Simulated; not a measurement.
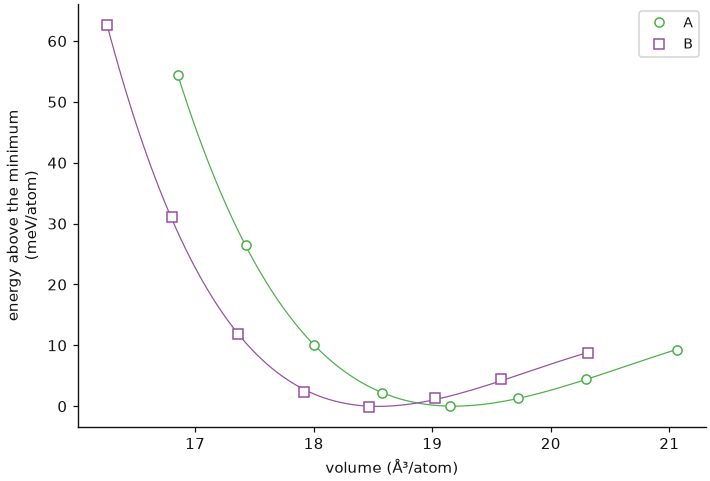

The figure compares two calculations of the energy above the minimum against volume, each curve from its own zero. The first is for BiClO, space group P4/nmm (No. 129).

The cell holds 6 atoms.

Computed with an electronic-structure code: third-order Birch-Murnaghan fit to density functional energies at scaled volumes of the given relaxed cell, shape and atoms relaxed at each volume (as far as symmetry leaves them free); energies count from the fitted minimum; plane waves with PAW datasets, Γ-centred k mesh. Level: PBEsol, no spin polarisation.

```json
{"setting": "wave cutoff", "value": "420 eV"}
{"setting": "k mesh", "value": "6×6×4"}
{"setting": "occupations", "value": "Gaussian"}
{"setting": "smearing width", "value": "0.02 eV"}
```

In the second, the level changes from PBEsol to r2SCAN. The second calculation uses wave cutoff 500.0 eV.

**Which of A and B is the second calculation, and what did the change do?**

A. The equilibrium volume rises from 18.54 to 19.18 Å³/atom (+3.5 %) and the bulk modulus falls from 34.3 to 31.4 GPa (−8.5 %).

For both, limits of the calculation: pressure derivative unusual.

V0 and the bulk modulus come from third-order Birch–Murnaghan fits.

Time and hardware: 16 of the runs behind this (inputs of 6 atoms) needed 9.5 to 87 s of wall time each (median 34 s), on 1 to 2 threads of Intel Xeon Platinum 8375C (Ice Lake) or Intel Xeon Platinum 8488C (Sapphire Rapids). The hosts were shared, and the program was a development build.
